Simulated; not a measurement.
Geometry relaxation of HfSi₂₃C₂₄ (charge +1) (part 1 of 3)

- system: HfSi₂₃C₂₄ (defect cell, 48 atoms in the cell, total charge +1)
- method: DFT PBE, scalar-relativistic, plane waves, PAW, spin-polarised

The structure derives from a Materials Project entry. It belongs to a series of runs on one base structure; here: Hf on a Si site (b), charge +1, atoms relaxed at the host's cell.

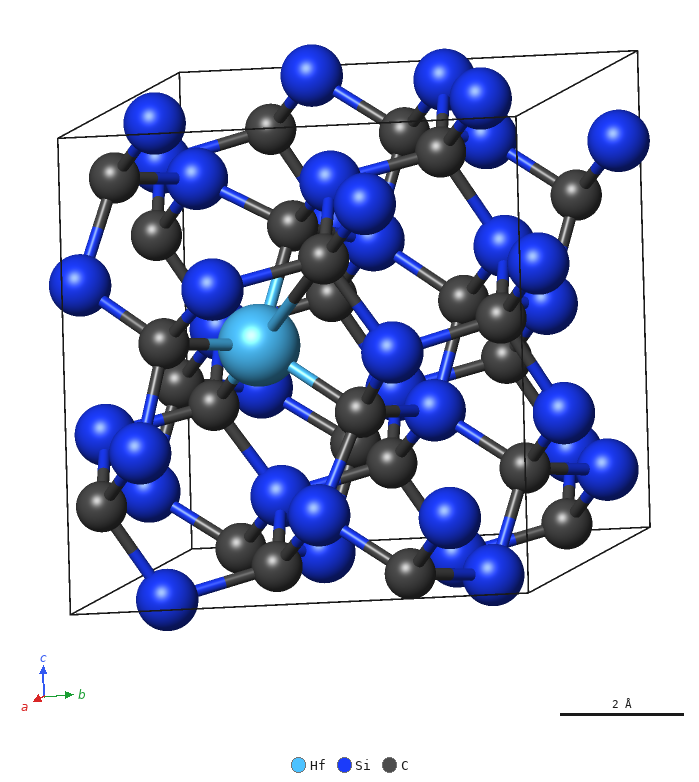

*The starting structure (ball-and-stick view of the cell of the calculation, seen slightly off an axis).*

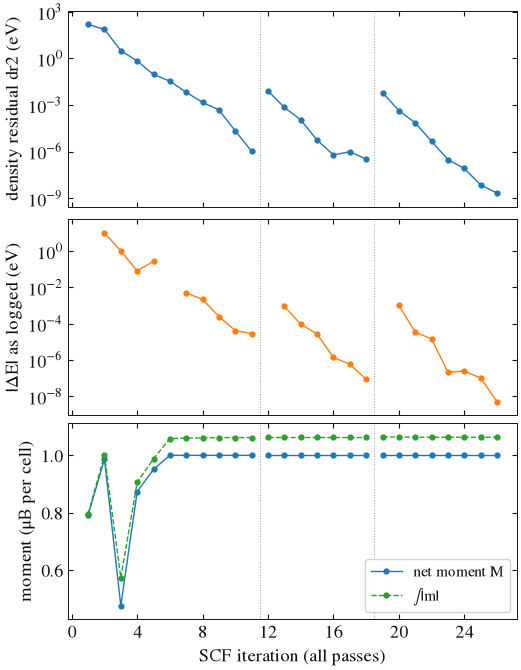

*Convergence of the self-consistent field: density residual dr2, size of the energy change and magnetic moment against the SCF iteration. The dotted lines part the SCF passes of the relaxation: geometry steps, rejected trials and re-solves on a re-selected basis.*

The passes take 11, 7 and 8 iterations. The net moment goes from 0.8 to 1.0 μB per cell.

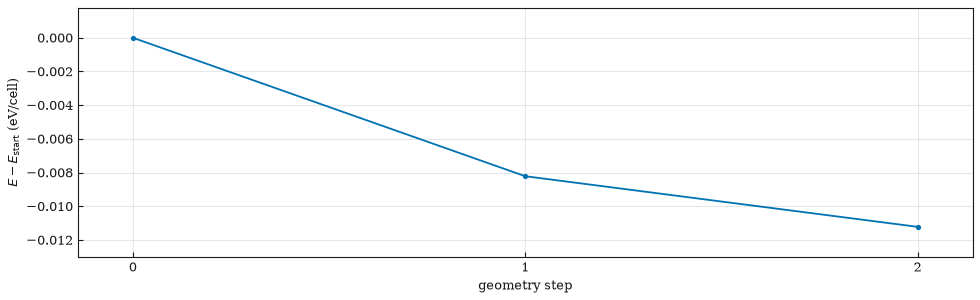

*Progress of the relaxation, step by step (the first geometry is step 0 here and step 1 in the log).*

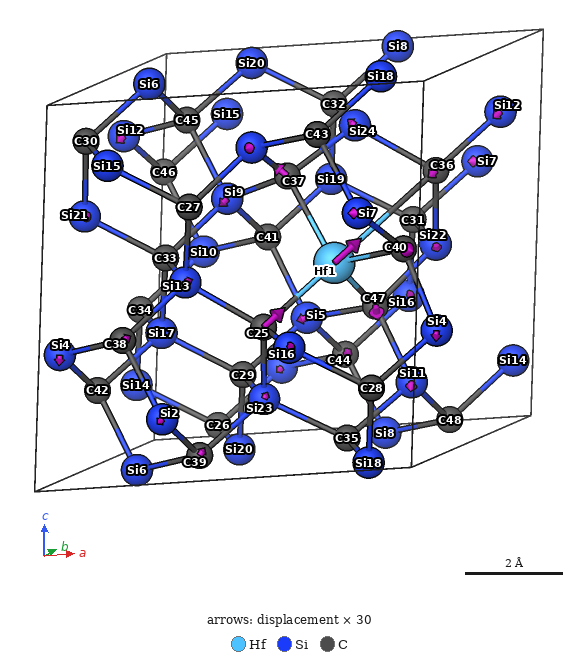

*The starting structure with the displacements as pink arrows, magnified 30 times (ball-and-stick view of the cell of the calculation, seen slightly off an axis).*

Over 2 geometry steps the energy falls by 11.2 meV per cell of the calculation. Largest force component: 0.17 eV/Å at the start, 0.015 eV/Å at the end. Hf1 moves most: 0.028 Å. By element the largest moves are Hf 0.028 Å, C 0.022 Å, Si 0.009 Å. The lattice vectors keep their values. Among the contacts that change: Hf1–C36 3.039 → 3.002 Å, Si11–C35 1.902 → 1.896 Å, Hf1–C37 2.100 → 2.106 Å, Hf1–C25 2.116 → 2.122 Å. (Atoms are counted from 1 in the order of the input.)

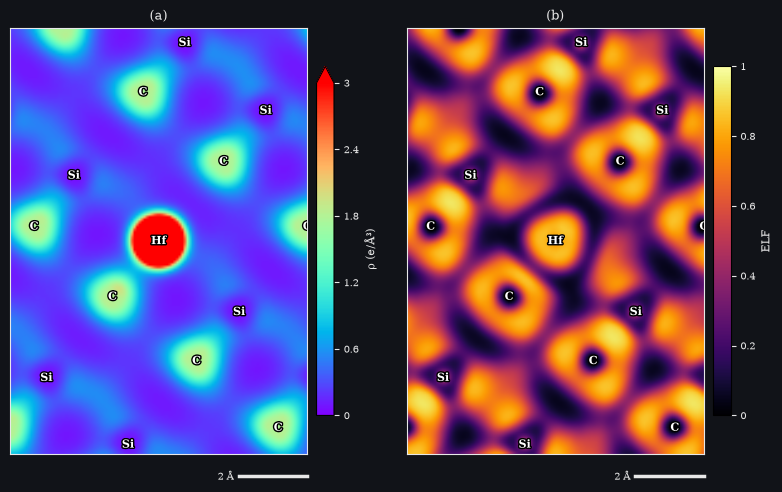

*(a) valence charge density (pseudo); (b) ELF on the (011̄) plane of the calculation cell.*

Atoms in the plane: Hf, Si and C. Hf–C (2.12 Å): ρ is about 0.85 e/Å³ halfway; the ELF is about 0.35 at the midpoint. Si–C (1.94 Å): the density is about 0.81 e/Å³ at the midpoint; the ELF peaks at about 0.95 between the atoms (localised, shared-pair bonding). Away from the nuclei the density in this plane falls to 0.09 e/Å³ at its lowest. The strong features right at Hf lie inside the PAW spheres (semicore, d or f shells) and say nothing about bonding. In a PAW calculation such maps are meaningful between the atoms, not at the nuclei.

The input that produced these results follows, with the program's output.

Input file:
```yaml
crystal:
  lattice:
    - [-6.1838730361, 0.0, -5.0742922873]
    - [3.0919365181, 5.3553911431, -5.0742922873]
    - [3.0919365181, -5.3553911431, -5.0742922873]
  atoms:
    - { symbol: Hf, position: [0.6715422039, 0.3382088706, 0.5048755373], spin: 0.2 }
    - { symbol: Si, position: [0.3332610873, -7.2246e-05, 0.1665944207] }
    - { symbol: Si, position: [0.4959294873, 0.1655031476, 0.8378378106] }
    - { symbol: Si, position: [0.0045044772, 0.162596154, 0.3321698143] }
    - { symbol: Si, position: [0.498836481, 0.6711711439, 0.3292628207] }
    - { symbol: Si, position: [0.1659084387, 0.333000211, 0.0011281757] }
    - { symbol: Si, position: [0.8372722123, -0.0035351466, 0.6690323679] }
    - { symbol: Si, position: [0.6663335443, 0.834461509, -0.000758228] }
    - { symbol: Si, position: [0.3297981867, 0.5023657013, 0.6706055456] }
    - { symbol: Si, position: [0.1677948423, 0.8325751053, 0.4996668776] }
    - { symbol: Si, position: [0.8356990346, 0.503938879, 0.16313152] }
    - { symbol: Si, position: [-0.0017095387, 0.664957128, 0.8316237947] }
    - { symbol: Si, position: [0.3311191965, 0.1646678371, 0.4991081132] }
    - { symbol: Si, position: [0.0004085058, 0.833012477, 0.1650326574] }
    - { symbol: Si, position: [0.1663458103, -0.0016340093, 0.8337418391] }
    - { symbol: Si, position: [0.6657747798, -0.0022141369, 0.3313345037] }
    - { symbol: Si, position: [0.1671768368, 0.4999509864, 0.3338205456] }
    - { symbol: Si, position: [0.8332843197, 0.167153879, 0.0005101701] }
    - { symbol: Si, position: [0.5004872123, 0.8338435035, 0.666617653] }
    - { symbol: Si, position: [0.3316993241, 0.6670751725, -0.0003208564] }
    - { symbol: Si, position: [0.0061105728, 0.3302153766, 0.6683193642] }
    - { symbol: Si, position: [0.8349860309, 0.6727772395, 0.4968820433] }
    - { symbol: Si, position: [0.4980011704, 0.3324414465, 0.1644525298] }
    - { symbol: Si, position: [0.66354871, 0.5016526976, 0.8394439061] }
    - { symbol: C, position: [0.5325390726, 0.1992057393, 0.365872406], spin: 0.2 }
    - { symbol: C, position: [0.2080333901, 0.8747000568, 0.0413667234] }
    - { symbol: C, position: [0.3738960175, 0.0411295676, 0.7079083688] }
    - { symbol: C, position: [0.8745750354, 0.0405626842, 0.2077962342] }
    - { symbol: C, position: [0.3744629009, 0.5412417021, 0.2072293509] }
    - { symbol: C, position: [0.0419717687, 0.2071040448, 0.8769519906] }
    - { symbol: C, position: [0.7083724117, 0.877382443, 0.5423860512] }
    - { symbol: C, position: [0.5404373781, 0.7102853239, 0.875305102] }
    - { symbol: C, position: [0.2107157763, 0.3757193845, 0.541705745] }
    - { symbol: C, position: [0.0436186572, 0.7086384353, 0.3737707114] }
    - { symbol: C, position: [0.7090527179, 0.3750390783, 0.0440491096] }
    - { symbol: C, position: [0.8711519832, 0.5378186498, 0.7044853165] }
    - { symbol: C, position: [0.5262061052, 0.3796273723, 0.7334593388], spin: 0.2 }
    - { symbol: C, position: [0.2095779508, 0.0377023535, 0.373384849] }
    - { symbol: C, position: [0.3710356868, 0.2067181824, 0.0429112841] }
    - { symbol: C, position: [0.9001260054, 0.1928727719, 0.546294039], spin: 0.2 }
    - { symbol: C, position: [0.3761409411, 0.7079738972, 0.541094556] }
    - { symbol: C, position: [0.0413072306, 0.3744278894, 0.2094742745] }
    - { symbol: C, position: [0.7077612227, 0.0428076078, 0.8746405639] }
    - { symbol: C, position: [0.5400515157, 0.8762446175, 0.2043690201] }
    - { symbol: C, position: [0.2031857429, 0.5420620069, 0.8766448504] }
    - { symbol: C, position: [0.0433115171, 0.8698524095, 0.7087286735] }
    - { symbol: C, position: [0.7129607056, 0.5667926721, 0.3595394385], spin: 0.2 }
    - { symbol: C, position: [0.8753953402, 0.7099781837, 0.0365190762] }
  host:
    lattice:
      - [3.0919365181, 0.0, 0.0]
      - [-1.545968259, 2.6776955715, 0.0]
      - [0.0, 0.0, 5.0742922873]
    atoms:
      - { symbol: Si, position: [0.3333333333, 0.6666666667, 0.4995817071] }
      - { symbol: Si, position: [0.6666666667, 0.3333333333, 0.9995817071] }
      - { symbol: C, position: [0.3333333333, 0.6666666667, 0.8754182929] }
      - { symbol: C, position: [0.6666666667, 0.3333333333, 0.3754182929] }
total_charge: 1
basis:
  ecutwfc: 420
  xc_grid: 2
kpoints:
  mp_grid: { grid: [2, 2, 2], shift: [0.5, 0.5, 0.5] }
hamiltonian:
  xc: pbe
scf:
  occupations: { method: gaussian, width: 0.01 }
output:
  forces: true
  stress: false
  eigenvalues: true
  populations: true
  charged_corrections:
    defect_position: [0.6668061, 0.33347276, 0.50013943]
    epsilon: [[10.2135, 0.0, 0.0], [0.0, 10.2135, 0.0], [0.0, 0.0, 11.3833]]
  write_density: true
  write_potential: true
  elf: true
  volumetric_format: npy
magnetization:
  spin_polarized: true
relax:
  adjacent_minimum: "off"
  f_tol: 0.025
  max_steps: 45
```

Run as:
```bash
dft run input.yaml --threads 4 --pin off --max-ram 6144MiB --backend cpu --events-out ev --progress --plain --runs-dir out
```

Output:
```
Engine: dft, x86_64-unknown-linux-gnu
Pseudopotentials: kind: paw
Pseudopotential: Hf, paw, valence charge 26, recommended cutoff 420 eV (normal), Hf.paw
Pseudopotential: Si, paw, valence charge 4, recommended cutoff 420 eV (normal), Si.paw
Pseudopotential: C, paw, valence charge 4, recommended cutoff 420 eV (normal), C.paw
Functional definition: PBE
  parameter kappa = 0.804
  parameter beta = 0.06672455060314922
  exchange = pbe_x(kappa = kappa, mu = beta*pi^2/3)
  correlation = pbe_c(beta = beta)
Crystal: 48 atoms, lattice volume = 504.137 Å³
Basis set: ecut = 420 eV, 9815 PW (Γ), exchange–correlation on 108×108×108 points (8 copies of the dense FFT grid, shifted against one another)
Bands: 155, of which v1, the nominal top of the filled ones, is band 107 counted from 1 (106 counted from 0)
Symmetry: 3 space group operations
Space group: R3 (ITA 146), of the structure as read, at distance tolerance 8.0e-5 Å
Magnetic group: BNS 146.10 (UNI 1240), of the structure as read, at distance tolerance 8.0e-5 Å
k-points: 2 of 8 (time reversal used)
Non-local potential: Hf, projectors of the file, l = 0: 3, l = 1: 2, l = 2: 2, l = 3: 3
Non-local potential: Si, projectors of the file, l = 0: 2, l = 1: 2, l = 2: 2
Non-local potential: C, projectors of the file, l = 0: 2, l = 1: 2, l = 2: 1
PAW form: soft (Blöchl's): semilocal exchange-correlation on the pseudo side does not see the compensation charge
PAW one-centre angular grid: Hf, 590 points (default); XC on 64 Gauss nodes
PAW one-centre angular grid: Si, 110 points (default); XC on 64 Gauss nodes
PAW one-centre angular grid: C, 110 points (default); XC on 64 Gauss nodes
Initial density: superposition of atomic densities (chi_scale 0.1, normalization cell, long waves kept (reshape's long-wave potential 0.39 eV rms))
Starting moments: Σ|m| = 1 μB on 5 of 48 sites
Initial wavefunctions: pseudopotential atomic-orbital guess
Functional: x = pbe(κ = 0.804, μ = 0.2195149727645171), c = pbe(β = 0.06672455060314922)
SCF iter   1: F=—  HF=-36396.230742 eV  |F-HF|=—  |Δ(HF+E_count)|=         —  Δρ=7.29e-2 (↑7.29e-2 ↓7.26e-2)  dr2=1.55e2  dr2_m=2.11e-2  M=0.791 μB ∫|m|=0.796 μB  β_m=0.30  ethr=3.10e-3  ⟨swp⟩=6.0  Hψ=2510  notcnv=0  defer=150
Mixer restart at iter 1: flushing history
preconditioner: auto → Kerker (q_TF=auto, 2.363 Å⁻¹)  [metal: Δε(μ)=0.009 eV  Ē_g=13.145 eV  σ=0.010 eV  W_gap=0.44  n_scr=98 (ndim 8)  ℏωp=23.7 eV  f_vac=0.000  D(μ)=37.38/eV (n_scr^D=412)]
spin=Collinear: Kerker preconditioning applied to the charge; magnetization (m = ρ↑ − ρ↓) channel mixes plain (no charge-response kernel on spin).
SCF iter   2: F=—  HF=-36386.171971 eV  |F-HF|=—  |Δ(HF+E_count)|=    1.01e1  Δρ=4.71e-2 (↑4.71e-2 ↓4.67e-2)  dr2=7.34e1  dr2_m=2.54e-2  M=0.987 μB ∫|m|=1.000 μB  β_m=0.55  ethr=3.10e-3  ⟨swp⟩=3.0  Hψ=1180  notcnv=0  defer=172
preconditioner: auto → Resta (q_TF=auto, 2.363 Å⁻¹)  ε∞=4.5  [insulator: Δε(μ)=0.030 eV  Ē_g=12.606 eV  σ=0.010 eV  W_gap=0.96  n_scr=98 (ndim 8)  ℏωp=23.7 eV  f_vac=0.000  D(μ)=4.82/eV (n_scr^D=20)  ε∞_Penn≈4.5]
spin=Collinear: Resta preconditioning applied to the charge; magnetization (m = ρ↑ − ρ↓) channel mixes plain (no charge-response kernel on spin).
SCF iter   3: F=—  HF=-36385.143175 eV  |F-HF|=—  |Δ(HF+E_count)|=    1.03e0  Δρ=1.17e-2 (↑1.10e-2 ↓1.17e-2)  dr2=3.18e0  dr2_m=6.53e-3  M=0.475 μB ∫|m|=0.573 μB  β_m=0.61  ethr=3.10e-3  ⟨swp⟩=4.0  Hψ=1111  notcnv=0  defer=172
SCF iter   4: F=—  HF=-36385.061597 eV  |F-HF|=—  |Δ(HF+E_count)|=   8.16e-2  Δρ=5.66e-3 (↑5.66e-3 ↓5.64e-3)  dr2=6.79e-1  dr2_m=1.84e-3  M=0.873 μB ∫|m|=0.906 μB  β_m=0.67  ethr=1.49e-3  ⟨swp⟩=3.5  Hψ=1194  notcnv=0  defer=168
SCF iter   5: F=—  HF=-36385.332733 eV  |F-HF|=—  |Δ(HF+E_count)|=   2.71e-1  Δρ=2.40e-3 (↑2.40e-3 ↓2.38e-3)  dr2=9.31e-2  dr2_m=6.91e-4  M=0.951 μB ∫|m|=0.988 μB  β_m=0.70  ethr=3.19e-4  ⟨swp⟩=3.0  Hψ=1082  notcnv=0  defer=168
SCF iter   6: F=—  HF=-36385.332540 eV  |F-HF|=—  |Δ(HF+E_count)|=         —  Δρ=1.33e-3 (↑1.20e-3 ↓1.33e-3)  dr2=3.42e-2  dr2_m=1.55e-4  M=1.000 μB ∫|m|=1.058 μB  β_m=0.70  ethr=4.37e-5  ⟨swp⟩=2.0  Hψ=1072  notcnv=0  defer=168
Mixer restart at iter 6: flushing history
SCF iter   7: F=—  HF=-36385.337461 eV  |F-HF|=—  |Δ(HF+E_count)|=   4.92e-3  Δρ=5.83e-4 (↑5.57e-4 ↓5.83e-4)  dr2=6.55e-3  dr2_m=4.55e-5  M=1.000 μB ∫|m|=1.060 μB  β_m=0.73  ethr=1.60e-5  ⟨swp⟩=2.0  Hψ=1072  notcnv=0  defer=168
SCF iter   8: F=—  HF=-36385.339657 eV  |F-HF|=—  |Δ(HF+E_count)|=   2.20e-3  Δρ=2.79e-4 (↑2.68e-4 ↓2.79e-4)  dr2=1.49e-3  dr2_m=7.01e-6  M=1.000 μB ∫|m|=1.061 μB  β_m=0.70  ethr=3.07e-6  ⟨swp⟩=2.0  Hψ=1072  notcnv=0  defer=168
SCF iter   9: F=—  HF=-36385.339904 eV  |F-HF|=—  |Δ(HF+E_count)|=   2.47e-4  Δρ=1.43e-4 (↑1.30e-4 ↓1.43e-4)  dr2=4.81e-4  dr2_m=2.03e-6  M=1.000 μB ∫|m|=1.062 μB  β_m=0.62  ethr=6.98e-7  ⟨swp⟩=2.0  Hψ=1066  notcnv=0  defer=168
SCF iter  10: F=—  HF=-36385.339946 eV  |F-HF|=—  |Δ(HF+E_count)|=   4.22e-5  Δρ=3.55e-5 (↑3.55e-5 ↓3.38e-5)  dr2=2.17e-5  dr2_m=1.06e-7  M=1.000 μB ∫|m|=1.062 μB  β_m=0.81  ethr=2.26e-7  ⟨swp⟩=2.0  Hψ=1046  notcnv=0  defer=168
SCF iter  11: F=-36385.339975 eV  HF=-36385.339974 eV  |F-HF|=6.36e-7  |Δ(HF+E_count)|=   2.82e-5  Δρ=7.45e-6 (↑7.15e-6 ↓7.45e-6)  dr2=1.05e-6  dr2_m=4.06e-9  M=1.000 μB ∫|m|=1.062 μB  ethr=7.34e-9  ⟨swp⟩=18.5  Hψ=6298  notcnv=0
SCF 1 converged in 11 iterations: F = -36385.339975 eV  dr2 = 1.05e-6
  greatest PAW one-centre occupation: 0.999 electrons in one spin orbital (limit 2), on the Hf atom at site 0 (counted from 0), in its partial waves of l = 0
relax step   1: F+E_penalty+E_count = -36385.33997488 eV  Δ(F+E_penalty+E_count) = +0.000e0 eV  max|allowed force component| = 1.694e-1 eV/Å  Δτ_max = 0.0000 Å  (11 SCF iters, dr2 threshold 1.56e-5 eV, accepted)
Initial density: handed on by an earlier stage of this run
Starting moments: Σ|m| = 1 μB on 5 of 48 sites; this step starts from the density that it was given
Initial wavefunctions: those handed on with the density
iter 1 solved again at ethr=3.83e-6 eV; its pass at ethr=3.10e-3 eV (dr2=8.17e-3 eV) is discarded
SCF iter   1: F=—  HF=-36385.348965 eV  |F-HF|=—  |Δ(HF+E_count)|=         —  Δρ=7.20e-4 (↑6.17e-4 ↓7.20e-4)  dr2=8.06e-3  dr2_m=6.22e-5  M=1.000 μB ∫|m|=1.063 μB  β_m=0.65  ethr=3.83e-6  ⟨swp⟩=2.0  Hψ=1506  notcnv=0  defer=171
preconditioner: auto → Resta (q_TF=auto, 2.363 Å⁻¹)  ε∞=5.0  [insulator: Δε(μ)=0.038 eV  Ē_g=11.872 eV  σ=0.010 eV  W_gap=0.67  n_scr=98 (ndim 8)  ℏωp=23.7 eV  f_vac=0.000  D(μ)=39.07/eV (n_scr^D=438)  ε∞_Penn≈5.0]
spin=Collinear: Resta preconditioning applied to the charge; magnetization (m = ρ↑ − ρ↓) channel mixes plain (no charge-response kernel on spin).
SCF iter   2: F=—  HF=-36385.348071 eV  |F-HF|=—  |Δ(HF+E_count)|=   8.94e-4  Δρ=2.22e-4 (↑2.02e-4 ↓2.22e-4)  dr2=7.04e-4  dr2_m=1.46e-5  M=1.000 μB ∫|m|=1.063 μB  β_m=0.56  ethr=3.78e-6  ⟨swp⟩=2.0  Hψ=1067  notcnv=0  defer=171
SCF iter   3: F=—  HF=-36385.348166 eV  |F-HF|=—  |Δ(HF+E_count)|=   9.50e-5  Δρ=8.53e-5 (↑7.90e-5 ↓8.53e-5)  dr2=1.12e-4  dr2_m=3.56e-6  M=1.000 μB ∫|m|=1.063 μB  β_m=0.76  ethr=3.31e-7  ⟨swp⟩=2.0  Hψ=1062  notcnv=0  defer=171
SCF iter   4: F=—  HF=-36385.348193 eV  |F-HF|=—  |Δ(HF+E_count)|=   2.69e-5  Δρ=1.98e-5 (↑1.98e-5 ↓1.82e-5)  dr2=5.57e-6  dr2_m=4.12e-8  M=1.000 μB ∫|m|=1.063 μB  β_m=0.71  ethr=5.28e-8  ⟨swp⟩=2.0  Hψ=1046  notcnv=0  defer=171
SCF iter   5: F=—  HF=-36385.348191 eV  |F-HF|=—  |Δ(HF+E_count)|=   1.39e-6  Δρ=5.88e-6 (↑5.88e-6 ↓5.41e-6)  dr2=6.16e-7  dr2_m=1.28e-8  M=1.000 μB ∫|m|=1.063 μB  β_m=0.65  ethr=2.62e-9  ⟨swp⟩=2.0  Hψ=1046  notcnv=0  defer=171
iter 6 did not close the SCF: its close was put off for a magnetic moment that had not settled (scf_convergence_deferred on its scf_iter line)
SCF iter   6: F=-36385.348191 eV  HF=-36385.348192 eV  |F-HF|=7.85e-7  |Δ(HF+E_count)|=   5.89e-7  Δρ=4.88e-6 (↑4.10e-6 ↓4.88e-6)  dr2=9.93e-7  dr2_m=3.92e-9  M=1.000 μB ∫|m|=1.063 μB  β_m=0.71  ethr=2.89e-10  ⟨swp⟩=13.0  Hψ=4890  notcnv=0
SCF iter   7: F=-36385.348192 eV  HF=-36385.348192 eV  |F-HF|=2.89e-7  |Δ(HF+E_count)|=   8.67e-8  Δρ=2.40e-6 (↑2.06e-6 ↓2.40e-6)  dr2=3.33e-7  dr2_m=1.07e-9  M=1.000 μB ∫|m|=1.063 μB  ethr=2.89e-10  ⟨swp⟩=6.5  Hψ=3454  notcnv=0
SCF 2 converged in 7 iterations: F = -36385.348192 eV  dr2 = 3.33e-7
relax step   2: F+E_penalty+E_count = -36385.34819162 eV  Δ(F+E_penalty+E_count) = -8.217e-3 eV  max|allowed force component| = 9.890e-2 eV/Å  Δτ_max = 0.0145 Å  (7 SCF iters, dr2 threshold 1.79e-6 eV, accepted)
```

Time and hardware: the PBE relaxation behind this (48 atoms in its input) needed 31 s (wall time) on 4 threads (processor not recorded). The program was a development build.
